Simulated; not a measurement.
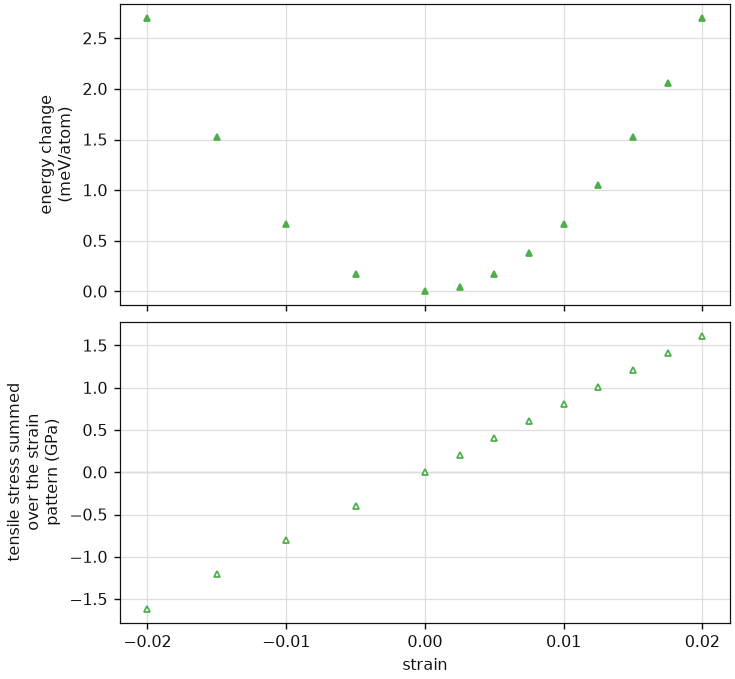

The picture above shows the energy change and tensile stress summed over the strain pattern against strain for CsCdCl₃, space group Pm-3m (No. 221).

Cell as given: a = 5.200 Å, b = 5.200 Å, c = 5.200 Å, α = 90.00°, β = 90.00°, γ = 90.00°; 5 atoms.

How it was computed, with an electronic-structure code: homogeneous strain of a crystal along one Voigt pattern with engineering shear, fractional coordinates fixed, by plane-wave density functional theory with PAW datasets, free energies less that of the undisturbed cell; scalar-relativistic. Level: LDA, no spin polarisation.

| setting | value |
| --- | --- |
| wave cutoff | 420 eV |
| k mesh | 6×6×6 |
| occupations | Gaussian |
| smearing width | 0.05 eV |
| k shift | (0, 0, 0) (mesh steps) |
| start | as given |
| strain pattern | (1, -1, 0, 0, 0, 0) (xx yy zz yz xz xy with engineering shear) |

The points at strain −0.015, −0.005, 0.01 and 0.02 follow from computed ones by symmetry.

The numbers behind the figure:

```tsv
strain	energy change (meV/atom)	tensile stress summed over the strain pattern (GPa)
-0.0200	2.70	-1.618
-0.0150	1.52	-1.209
-0.0100	0.67	-0.804
-0.0050	0.17	-0.401
0.0000	0.00	0.000
0.0025	0.04	0.201
0.0050	0.17	0.401
0.0075	0.38	0.603
0.0100	0.67	0.804
0.0125	1.05	1.006
0.0150	1.52	1.209
0.0175	2.06	1.413
0.0200	2.70	1.618
```

Limits of the calculation: reference crystal is not relaxed.

Cost: 8 of the runs behind this (LDA single point; inputs of 5 atoms) needed 5.4 to 19 s of wall time each (median 13 s), on one thread of Arm Neoverse V1 or Arm Neoverse V2. Launch command: `dft run input.yaml --threads 1 --pin off --max-ram 2560MiB --backend cpu --events-out ev --progress --plain --runs-dir out`. The hosts were shared, and the program was a development build.
